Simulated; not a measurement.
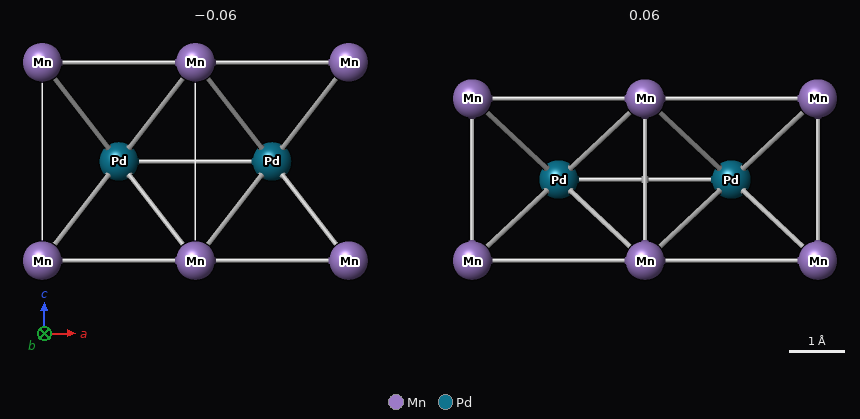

Crystalline MnPd (set up in P4/mmm), under biaxial strain in the a–b plane (c relaxed, atoms fixed by symmetry), with energies (extrapolated to zero smearing) counted from the relaxed crystal, which is the row at zero. The picture shows the first and the last member. Style: ball-and-stick. Shown: the cell of the calculation, repeated 2 × 1 × 1 with one cell outlined, along the b axis.

Computed with an electronic-structure code: DFT PBE, scalar-relativistic, plane waves, PAW. Settings: plane-wave cutoff 420 eV; k-point mesh 14 × 14 × 12; occupations gaussian; smearing width 0.1 eV; collinear spin; force threshold 0.008 eV/Å.

```json
{"strain": "−0.06", "energy (meV/atom)": "31.28", "a (Å)": "2.829", "c (Å)": "3.662"}
{"strain": "−0.04", "energy (meV/atom)": "11.15", "a (Å)": "2.890", "c (Å)": "3.567"}
{"strain": "−0.02", "energy (meV/atom)": "?", "a (Å)": "?", "c (Å)": "?"}
{"strain": "0.0", "energy (meV/atom)": "0.00", "a (Å)": "3.010", "c (Å)": "3.350"}
{"strain": "0.02", "energy (meV/atom)": "2.33", "a (Å)": "3.070", "c (Å)": "3.234"}
{"strain": "0.04", "energy (meV/atom)": "2.11", "a (Å)": "3.130", "c (Å)": "3.113"}
{"strain": "0.06", "energy (meV/atom)": "4.15", "a (Å)": "3.191", "c (Å)": "2.994"}
```

Q: One row is withheld. What does the calculation give there?

A: A parabola through three neighbouring rows (−0.06, −0.04, 0.0) gives, with Lagrange weights, (−0.3333)(31.28) + (1.0000)(11.15) + (0.3333)(0.00) = 0.72 meV/atom. The calculation gives 2.77 meV/atom (a = 2.950 Å, c = 3.465 Å). The estimate is 2.05 meV/atom too low. The miss is large: three rows don't fix the curve here, or the series isn't smooth. From the first member to the last: Pd–Pd 3.662 → 2.994 Å, Mn–Mn 3.662 → 2.994 Å, Mn–Mn 2.829 → 3.191 Å.

The whole series:

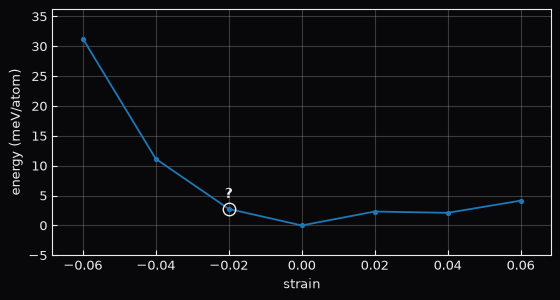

The cells carry a magnetic moment (4.2 to 4.3 μB per cell, summed over the sites, first to last member); only the order that this cell allows was tried.

Wall-clock times with 2 atoms in the input, where recorded: PBE single point, 18 s; PBE cell relaxation (6 runs), 56 to 98 s each. They ran on one thread (processor not recorded). Each time covers all that its run computed. The program was a development build.
